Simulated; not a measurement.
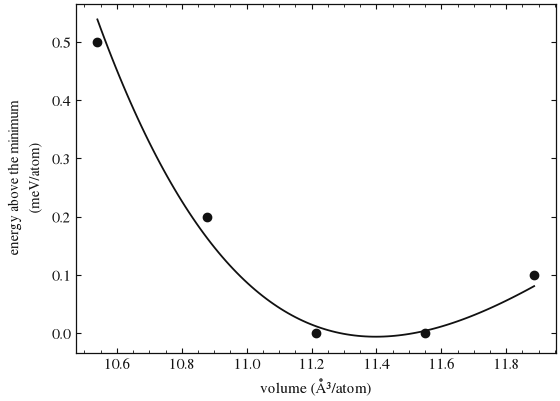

The picture above shows the energy above the minimum against volume.

Computed with an electronic-structure code: third-order Birch-Murnaghan fit to density functional energies at scaled volumes of the given relaxed cell, shape and atoms relaxed at each volume (as far as symmetry leaves them free); energies count from the fitted minimum; plane waves with PAW datasets, Γ-centred k mesh. Level: PBE, no spin polarisation.

> For which of these solids was it computed?
A. C, P6_3/mmc (No. 194)
B. Si₂Mo, I4/mmm (No. 139)
C. SnSe₂, P-3m1 (No. 164)

A, C: energy above the minimum from 0.0 meV/atom to 0.5 meV/atom, V0 11.4 Å³/atom, B0 1.75 GPa. The others give: SnSe₂, energy above the minimum from 0.0 meV/atom to 1.7 meV/atom, V0 30.36 Å³/atom, B0 2.77 GPa; Si₂Mo, energy above the minimum from 0.0 meV/atom to 156.8 meV/atom, V0 13.58 Å³/atom, B0 204 GPa.

For C, limits of the calculation: the gap is small or closes, and spin-orbit coupling could change it; pressure derivative unusual; structure snapped to symmetry; weakly bound, no dispersion correction.

For SnSe₂, limits of the calculation: a crossing between the sampled k points may be missed; pressure derivative unusual; weakly bound, no dispersion correction.

Wall time of the runs with 3 to 4 atoms in the input, where recorded: PBE cell relaxation (3 runs), 11 to 77 s each; PBE fixed-volume relaxation (15 runs), 22 s to 1.7 min each. They ran on one thread of various AMD EPYC, Arm Neoverse and Intel Xeon processors. Each time covers all that its run computed. The hosts were shared with other jobs. The program was a development build.
